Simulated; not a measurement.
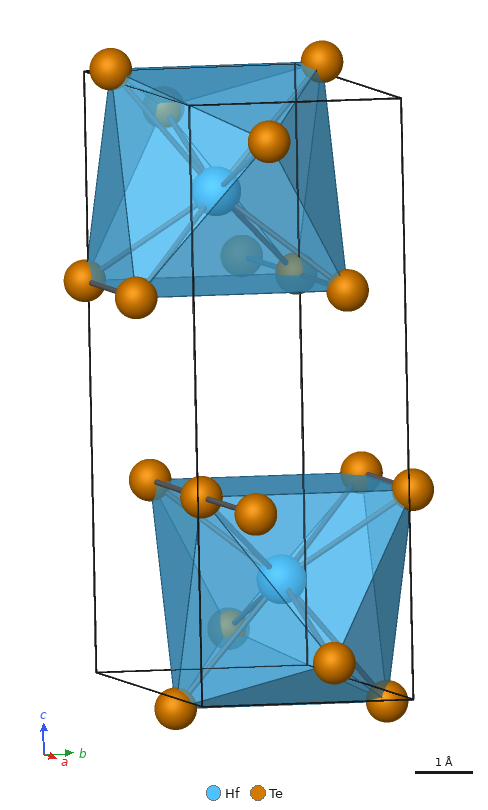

Polyhedral representation of a periodic structure, projected slightly off an axis. The parallelepiped is the conventional unit cell. A few atoms beyond the faces are included.

HfTe3, space group P2_1/m (No. 11), a = 5.954 Å, b = 3.914 Å, c = 10.594 Å, α = 90.00°, β = 93.75°, γ = 90.00°. Starting structure: a structure listed in the Materials Project. Earlier steps of the study, as a rule a relaxation of our own, may have changed the cell and positions, so they can lie some per cent off the listed ones. It went into a calculation with the program.

This one geometry was computed with an electronic-structure code (DFT, plane waves, PAW) at three levels of theory: r2SCAN, PBEsol and PBE.

Which level gives the highest pressure at this volume, and what does that say about its equilibrium volume?

Highest: PBE (0.0 GPa), which points to the largest equilibrium volume. Lowest, with the smallest volume: PBEsol (-2.8 GPa). Levels within 0.5 GPa of each other can't be told apart.

How does the band gap change with the level of theory?

All levels give a metal.

Collect the results in a table.

| level | cutoff (eV) | k-mesh of the run's cell | gap (eV) | pressure (GPa) |
| --- | --- | --- | --- | --- |
| r2SCAN | 500 | 6×10×4 | metal | -0.6 |
| PBEsol | 420 | 6×10×4 | metal | -2.8 |
| PBE | 420 | 6×10×4 | metal | 0.0 |

Gaps are taken on the k-mesh, the band path or extra points of each run.

Wall time of the runs with 8 atoms in the input: PBEsol single point, 7.8 min; PBE single point, 7.9 min; r2SCAN single point, 14 min. They ran on one thread of Arm Neoverse V1. Launch command: `dft run input.yaml --threads 1 --pin off --max-ram 2560MiB --backend cpu --events-out ev --progress --plain --runs-dir out`. Each time covers all that its run computed. The hosts were shared with other jobs. The program was a development build.
